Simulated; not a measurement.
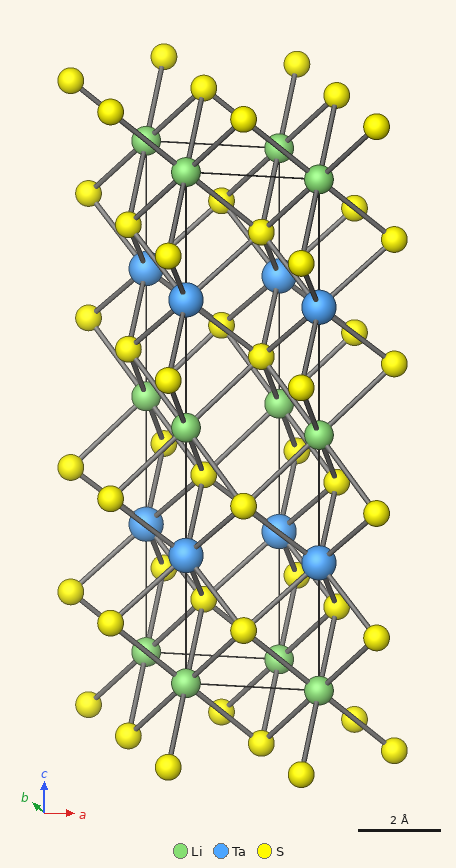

Crystal structure, ball-and-stick style, seen slightly off an axis. The frame is the conventional unit cell; atoms at its boundary are shown with their periodic copies. Bonds that leave the box are completed with the atoms at their other ends.

LiTaS$_{2}$, space group P6_3/mmc (No. 194), a = 3.348 Å, b = 3.348 Å, c = 12.916 Å, α = 90.00°, β = 90.00°, γ = 120.00°. Starting structure: a structure listed in the Materials Project. Earlier steps of the study, as a rule a relaxation of our own, may have changed the cell and positions, so they can lie some per cent off the listed ones. It was run through an electronic-structure code as a DFT input.

This one geometry was computed with an electronic-structure code (DFT, plane waves, PAW) at five levels of theory: PBE, r2SCAN, PBE0, PBE with spin-orbit coupling and HSE06. It was relaxed beforehand with r2SCAN.

Which level gives the highest pressure at this volume, and what does that say about its equilibrium volume?

Answer. Highest: PBE (1.2 GPa) and PBE with spin-orbit coupling (1.1 GPa), which points to the largest equilibrium volume. Lowest, with the smallest volume: PBE0 (-1.6 GPa) and HSE06 (-1.6 GPa). Levels within 0.5 GPa of each other can't be told apart.

How does the band gap change with the level of theory?

Answer. PBE with spin-orbit coupling: a gap of 0.71 eV, indirect; PBE: a gap of 0.73 eV, indirect; r2SCAN: a gap of 0.86 eV, indirect; HSE06: a gap of 1.14 eV, indirect; PBE0: a gap of 1.77 eV, indirect.

Collect the results in a table.

Answer.
| level | cutoff (eV) | k-mesh of the run's cell | gap (eV) | pressure (GPa) |
| --- | --- | --- | --- | --- |
| PBE | 420 | 12×12×2 | 0.73 | 1.2 |
| r2SCAN | 500 | 12×12×2 | 0.86 | 0.0 |
| PBE0 | 420 | 6×6×2 | 1.77 | -1.6 |
| PBE with spin-orbit coupling | 420 | 12×12×2 | 0.71 | 1.1 |
| HSE06 | 420 | 6×6×2 | 1.14 | -1.6 |

Gaps are taken on the k-mesh, the band path or extra points of each run.

Cost: 5 timed runs behind this (inputs of 8 atoms) took 3.2 to 73 s of wall time each (median 14 s), on 4 threads of Intel Xeon Platinum 8488C (Sapphire Rapids). Among them: PBE band structure, 3.2 s; r2SCAN single point, 4.2 s; HSE06 single point, 68 s; PBE0 single point, 73 s. Launch command: `dft run input.yaml --threads 4 --pin off --max-ram 5529MiB --backend cpu --events-out ev --progress --plain --runs-dir out`. The times give a sense of scale, and aren't a controlled comparison. The hosts were shared with other jobs. The program was a development build.
